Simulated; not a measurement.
System: Ni₃Sn.

Input file:

```
crystal:
  lattice:
    - [5.3136729757, 0.0, 0.0]
    - [-2.6568364879, 4.6017757844, 0.0]
    - [0.0, 0.0, 4.2568465908]
  atoms:
    - { symbol: Ni, position: [0.8404725337, 0.6809450674, 0.25] }
    - { symbol: Ni, position: [0.1595274663, 0.8404725337, 0.75] }
    - { symbol: Ni, position: [0.3190549326, 0.1595274663, 0.25] }
    - { symbol: Ni, position: [0.1595274663, 0.3190549326, 0.75] }
    - { symbol: Ni, position: [0.8404725337, 0.1595274663, 0.25] }
    - { symbol: Ni, position: [0.6809450674, 0.8404725337, 0.75] }
    - { symbol: Sn, position: [0.3333333333, 0.6666666667, 0.25] }
    - { symbol: Sn, position: [0.6666666667, 0.3333333333, 0.75] }
basis:
  ecutwfc: 420
kpoints:
  mp_grid: { grid: [12, 12, 10] }
hamiltonian:
  xc: pbe
scf:
  occupations: { method: fermi_dirac, width: 0.15 }
output:
  forces: true
  stress: true
  eigenvalues: true
  write_density: true
  write_potential: true
  elf: true
  volumetric_format: npy
relax:
  adjacent_minimum: "off"
  f_tol: 0.001
  max_steps: 60
  cell: { stress_tol: 0.01 }
```

Launched as:

```sh
dft run input.yaml --threads 4 --pin off --max-ram 8192MiB --backend cpu --events-out ev --progress --plain --runs-dir out
```

Below, planes, directions and counts refer to the conventional cell (a = 5.32 Å, b = 5.32 Å, c = 4.26 Å, α = 90.00°, β = 90.00°, γ = 120.00°).

The fields are those of the relaxed geometry.

Space group P6₃/mmc; a structure taken from a database or generated by program, which may or may not match a known phase; computed without spin polarisation.

All numbers below come from DFT PBE, scalar-relativistic, plane waves, PAW.

Question: What will maps of the valence pseudo-density and electron localisation function show?

Answer: Ni–Sn (2.66 Å): the density is about 0.31 e/Å³ at the midpoint; the ELF is about 0.30 at the midpoint.

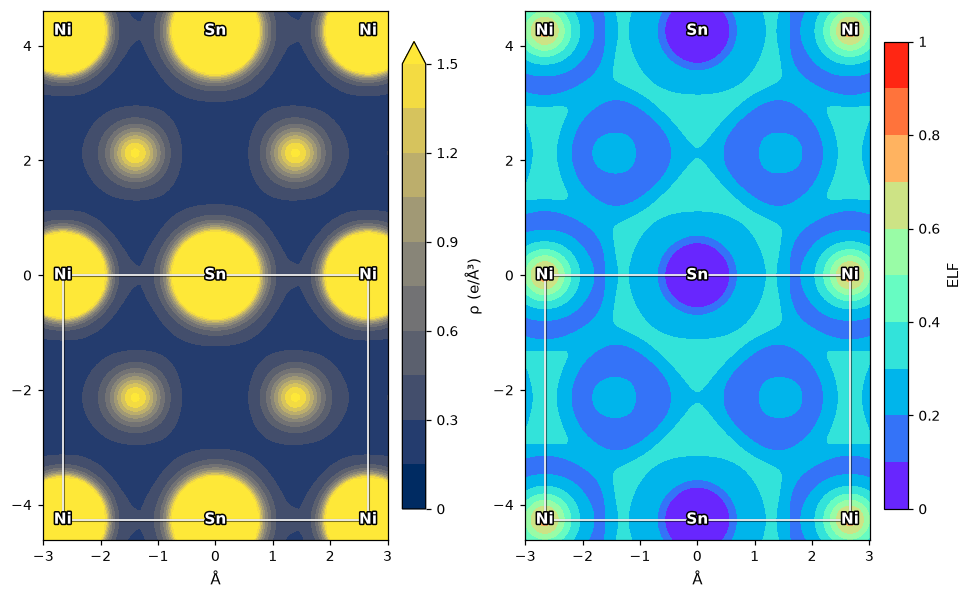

Computed valence pseudo-density and electron localisation function on the (100) plane of the conventional cell, in this order. Atoms just off the plane (Ni, 0.7 Å away) can leave unmarked features too.

Core electrons are frozen (PAW), and the valence fields are smoothed inside the atomic spheres.

Time and hardware: the PBE cell relaxation behind this (8 atoms in its input) took 25 s of wall time on 4 threads of AMD EPYC 9R45 (Zen 5), with a peak memory of 1.1 GiB. The host was shared, so the time is rough. The program was a development build.
